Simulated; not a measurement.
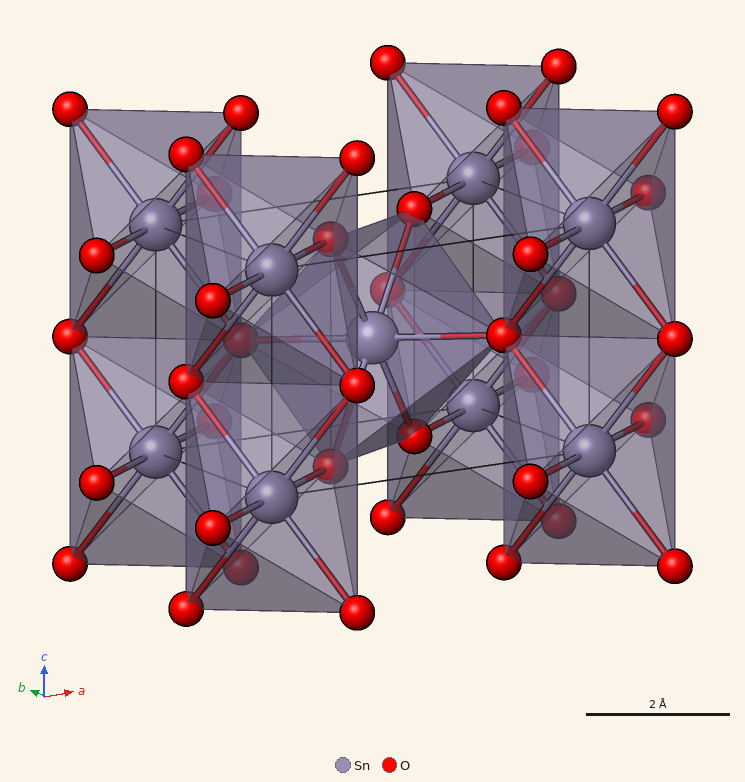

**Figure 1.** The input geometry (polyhedral view of the cell of the calculation, seen slightly off an axis; polyhedra are completed across the faces of the cell).

# SnO$_{2}$: single-point calculation

SnO$_{2}$ (6 atoms in the cell), computed with DFT PBEsol, scalar-relativistic, plane waves, PAW, no spin polarisation.

The structure derives from a Materials Project entry. It belongs to a series of runs on one base structure; here: band edges sought over the zone.

## Output
```
Engine: dft, x86_64-unknown-linux-gnu
Pseudopotentials: kind: paw
Pseudopotential: Sn, paw, valence charge 14, recommended cutoff 420 eV (normal), Sn.paw
Pseudopotential: O, paw, valence charge 6, recommended cutoff 420 eV (normal), O.paw
Functional definition: PBEsol
  exchange = pbesol_x
  correlation = pbesol_c
Crystal: 6 atoms, lattice volume = 73.044 Å³
Basis set: ecut = 420 eV, 1419 PW (Γ), exchange–correlation on 64×64×48 points (8 copies of the dense FFT grid, shifted against one another)
Bands: 32, of which v1, the nominal top of the filled ones, is band 26 counted from 1 (25 counted from 0)
Symmetry: 4 space group operations
Space group: P21/c (ITA 14), of the structure as read, at distance tolerance 4.2e-5 Å
k-points: 104 of 288
Non-local potential: Sn, projectors of the file, l = 0: 2, l = 1: 2, l = 2: 2, l = 3: 2
Non-local potential: O, projectors of the file, l = 0: 2, l = 1: 2, l = 2: 1
PAW form: soft (Blöchl's): semilocal exchange-correlation on the pseudo side does not see the compensation charge
PAW frozen core: Sn, regenerated for the run's functional, and the local potential with it (the file was generated under x = pbe(κ = 0.804, μ = 0.2195149727645171), c = pbe(β = 0.06672455060314922))
PAW frozen core: O, regenerated for the run's functional, and the local potential with it (the file was generated under x = pbe(κ = 0.804, μ = 0.2195149727645171), c = pbe(β = 0.06672455060314922))
PAW one-centre angular grid: Sn, 590 points (default); XC on 64 Gauss nodes
PAW one-centre angular grid: O, 110 points (default); XC on 64 Gauss nodes
Initial density: read from a saved state, or passed on in memory by an earlier SCF of this step, an earlier step, the calling program or the single point that the run made first
Stability of the state it starts from, as read at its close in the unpolarized treatment: not read negative (Ritz values of 1 − χ₀K, real part plus size of imaginary part, from 0.97 to 1.1, by its mixing steps under the symmetry group of the SCF that read it)
Initial wavefunctions: pseudopotential atomic-orbital guess
Functional: x = pbesol(κ = 0.804, μ = 0.12345679012345678), c = pbesol(β = 0.046)
iter 1 solved again at ethr=1.99e-8 eV; its pass at ethr=3.10e-3 eV (dr2=1.04e-5 eV) is discarded
SCF iter   1: F=—  HF=-14142.904292 eV  |F-HF|=—  |Δ(HF+E_count)|=         —  Δρ=1.77e-6  dr2=2.25e-9  ethr=1.99e-8  ⟨swp⟩=3.7  Hψ=24796  notcnv=0
preconditioner: auto → Resta (q_TF=auto, 2.578 Å⁻¹)  ε∞=3.6  [insulator: Δε(μ)=0.865 eV  Ē_g=19.298 eV  σ=0.020 eV  W_gap=1.00  n_scr=18 (ndim 8)  ℏωp=31.3 eV  f_vac=0.021  D(μ)=0.00/eV (n_scr^D=0)  ε∞_Penn≈3.6]
SCF iter   2: F=-14142.904292 eV  HF=-14142.904292 eV  |F-HF|=1.02e-9  |Δ(HF+E_count)|=   9.17e-9  Δρ=1.39e-6  dr2=1.32e-9  ethr=4.32e-12  ⟨swp⟩=6.9  Hψ=14095  notcnv=0
SCF 1 converged in 2 iterations: F = -14142.904292 eV  dr2 = 1.32e-9
  greatest PAW one-centre occupation: 0.997 electrons in one spin orbital (limit 2), on the Sn atom at site 1 (counted from 0), in its partial waves of l = 2
NSCF: frozen V_eff on 80 k-points
NSCF: frozen V_eff on 80 k-points
NSCF: frozen V_eff on 20 k-points
NSCF: frozen V_eff on 8 k-points
NSCF: frozen V_eff on 7 k-points
NSCF: frozen V_eff on 7 k-points
NSCF: frozen V_eff on 7 k-points
NSCF: frozen V_eff on 7 k-points
NSCF: frozen V_eff on 3 k-points
SCF converged after 2 iterations
Free energy (F): -14142.904292 eV
Harris-Foulkes:  -14142.904292 eV  (|F-HF|=1.02e-9)
Internal energy: -14142.904292 eV  (E = F + TS)
E sigma→0 (E₀):  -14142.904292 eV
Fermi energy:    9.565328 eV
--- Per-component energies (eV) ---
  E_band       = -135.570186
  E_kinetic    = 1079.125323
  E_local      = -2885.423335  (includes V_loc(G=0)·N_el)
  E_nonlocal   = 138.953322
  E_hartree    = 1490.574672
  E_xc         = -1043.600180
  E_vxc        = -561.576489  (∫ρ·V_xc dr)
  E_paw        = -8762.851646  (= ΣΔE_a)
  E_vpaw       = -887.807794  (= ΣTr[D̂ρ^β])
  E_aug_tail   = 0.009772  (compensation charges beyond the density's cutoff)
  E_ewald      = -4160.403051
  E_core_change = 0.710831  (= ΣΔE_core)
  E_smearing   = -0.000000  (= −TS)
  E_closure    = 0.000000  (closes the sum)
  Σ components = -14142.904292   (vs F -14142.904292, Δ=0.00e0)
--- Forces (eV/Å), atoms counted from 1 ---
  atom   1  Sn     0.00000000    -0.00000000     0.00000000
  atom   2  Sn     0.00000000     0.00000000    -0.00000000
  atom   3  O     -0.00029963     0.00270440     0.00394559
  atom   4  O      0.00029963    -0.00270440    -0.00394559
  atom   5  O      0.00029963     0.00270440    -0.00394559
  atom   6  O     -0.00029963    -0.00270440     0.00394559
  max |Σ_I F_I| component: 0.00e0 eV/Å
--- Stress (GPa, compression-positive) ---
       -0.286271       0.000000      -7.871463
        0.000000       0.611372       0.000000
       -7.871462       0.000000      -0.304976
  P = ⅓ Tr σ = 0.0067 GPa (0.067 kbar)
--- Band table (eV; the first three rows and the last of 104) ---
  k-point 0: bands = ["-11.9290", "-11.1940", "-10.9620", "-10.9558", "-10.9328", "-10.8486", "-10.8120", "-10.7418", "-10.7019", "-10.6984", "-9.6497", "-7.8557", "-7.8422", "-6.1164", "0.9728", "4.9721", "5.0043", "5.3264", "6.0066", "7.0189", "7.1560", "7.7460", "7.8561", "8.3546", "8.4096", "9.1327", "9.9980", "14.9125", "14.9408", "15.0688", "19.2841", "19.4638"]
  k-point 1: bands = ["-11.8621", "-11.1291", "-11.0678", "-11.0630", "-10.9291", "-10.8697", "-10.8087", "-10.7475", "-10.7195", "-10.7094", "-9.5732", "-7.6310", "-7.6154", "-6.2322", "0.9653", "4.9770", "5.1160", "5.3552", "5.9922", "6.1129", "7.0144", "7.2500", "7.2970", "8.3734", "8.4031", "9.0125", "10.9726", "15.2054", "15.5675", "15.7179", "18.3746", "20.3484"]
  k-point 2: bands = ["-11.6919", "-11.3566", "-11.3297", "-10.9918", "-10.8601", "-10.8587", "-10.7967", "-10.7698", "-10.7502", "-10.7239", "-9.2910", "-7.1315", "-7.1126", "-6.5933", "1.0007", "4.4022", "4.8464", "5.4861", "5.6040", "6.2031", "6.3055", "6.4350", "6.5768", "8.2568", "8.2983", "8.6539", "12.5740", "15.6276", "16.8071", "17.1385", "17.9196", "19.8405"]
  k-point 103: bands = ["-11.6844", "-11.6844", "-11.2433", "-11.2433", "-10.8138", "-10.8138", "-10.7452", "-10.7452", "-10.7019", "-10.7019", "-7.8254", "-7.8254", "-6.5101", "-6.5101", "1.1115", "1.1115", "4.1192", "4.1192", "6.4116", "6.4116", "6.8003", "6.8003", "8.0606", "8.0606", "8.4296", "8.4296", "13.6076", "13.6076", "17.6183", "17.6183", "19.5560", "19.5560"]
```

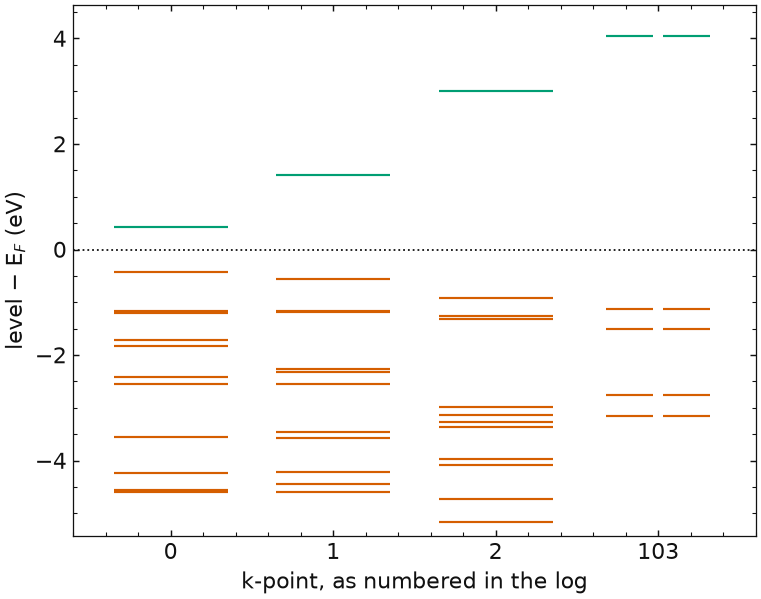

**Figure 2.** Kohn–Sham levels near the Fermi level (dotted) at the few k-points that the log prints; levels within 0.02 eV of each other stand side by side. Among these points the highest filled and lowest empty levels are 0.87 eV apart, which is the gap on the mesh.

This output came from the following input.

## The input
```yaml
crystal:
  lattice:
    - [4.768440184, 0.0, 0.0]
    - [0.0, 4.768440184, 0.0]
    - [0.2891156129, 0.0, 3.2123956984]
  atoms:
    - { symbol: Sn, position: [0.5, 0.5, 0.5] }
    - { symbol: Sn, position: [0.0, 0.0, 0.0] }
    - { symbol: O, position: [0.2004947513, 0.8123530773, 0.4879870317] }
    - { symbol: O, position: [0.7995052487, 0.1876469227, 0.5120129683] }
    - { symbol: O, position: [0.2995052487, 0.3123530773, 0.0120129683] }
    - { symbol: O, position: [0.7004947513, 0.6876469227, -0.0120129683] }
basis:
  ecutwfc: 420
kpoints:
  mp_grid: { grid: [6, 6, 8] }
  band_path: { path: [VBM, CBM], npoints: 2 }
hamiltonian:
  xc: pbesol
scf:
  occupations: { method: gaussian, width: 0.02 }
output:
  forces: true
  stress: true
  eigenvalues: true
checkpoint:
  read: start.run
  write: ck
  compress: false
  write_wavefunctions: false
  write_every: 100000
```

## Summary

- outcome: converged
- space group (tolerance 0.01 Å): P2₁/c (14)
- electrons treated: 52
- free energy: −14142.9043 eV
- Fermi energy: 9.565 eV
- gap on the k-point mesh: 0.87 eV
- gap on the band path: 0.87 eV
- pressure: 0.01 GPa
- largest force (length of the vector): 0.005 eV/Å
- hardware: 1 thread of an x86-64 CPU, shared host
- wall time: 19 s
- peak memory: 0.5 GiB
